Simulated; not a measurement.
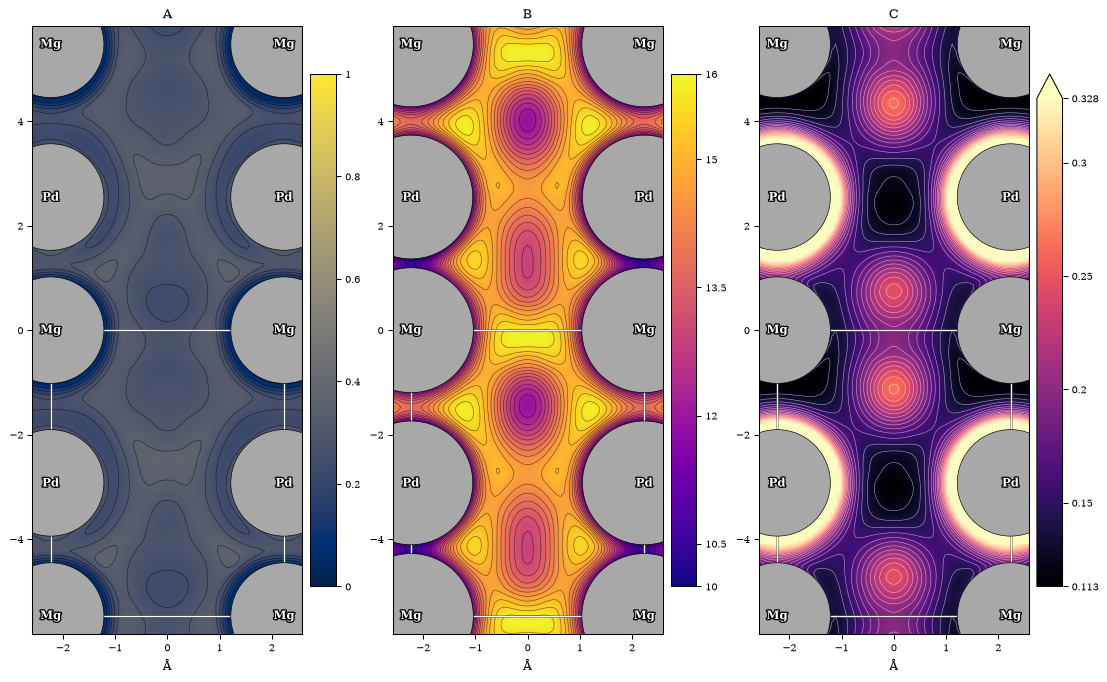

MgPd: 3 fields on the (100) plane of the conventional cell, with unlabelled colour scales. Grey discs cover the atomic cores.

Space group R3m; changed on purpose from its base cell (all Pd atoms moved +0.188 Å, as atom 2 towards its neighbour atom 1 (Mg) at 2.737 A); not relaxed (largest force 0.8 eV/Å).

Method: DFT r2SCAN, scalar-relativistic, plane waves, PAW.

Q: The panels show electron localisation function, electrostatic potential energy of an electron and valence pseudo-density in some order. Assign them.

A: Panel A: electron localisation function. Panel B: electrostatic potential energy of an electron (low next to the atoms, rising into the space between them). Panel C: valence pseudo-density. From the grid: Mg–Pd (2.55 Å): ρ at the midpoint is about 0.3 e/Å³; the ELF is about 0.30 at the midpoint (no localised pair shows between them).

The r2SCAN single point behind this (2 atoms in its input) needed 54 s of wall time on one thread of Arm Neoverse V1, with a peak memory of 0.59 GiB. The host was shared, and the program was a development build.
